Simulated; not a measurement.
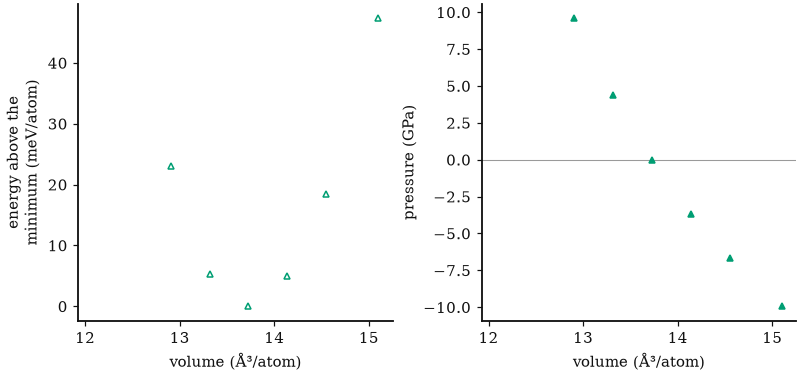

Plotted: energy above the minimum and pressure against volume for NiGe, space group Pnma (No. 62).

Cell as given: a = 5.397 Å, b = 3.481 Å, c = 5.846 Å, α = 90.00°, β = 90.00°, γ = 90.00°; 8 atoms.

Calculation: third-order Birch-Murnaghan fit to density functional energies at scaled volumes of the given relaxed cell, shape and atoms relaxed at each volume (as far as symmetry leaves them free); energies count from the fitted minimum; plane waves with PAW datasets, Γ-centred k mesh. Level: PBE, no spin polarisation.

wave cutoff 420 eV; k mesh 8×10×6; occupations Gaussian; smearing width 0.1 eV.

The points at volume 12.080 Å³/atom and 12.492 Å³/atom are left out of the plot. What values does the calculation give there?

| volume (Å³/atom) | energy above the minimum (meV/atom) | pressure (GPa) |
| --- | --- | --- |
| 12.080 | 105.2 | 23.20 |
| 12.492 | 55.4 | 15.81 |

Note: no spin polarisation, a magnetic state may lie lower.

Wall time of the runs with 8 atoms in the input, where recorded: PBE fixed-volume relaxation (7 runs), 2.5 to 5.3 min each on 2 threads of Intel Xeon at 2.7 GHz; PBE cell relaxation, 3.5 min on 2 threads of Arm Neoverse V1. Each time covers all that its run computed. The hosts were shared with other jobs. The program was a development build.
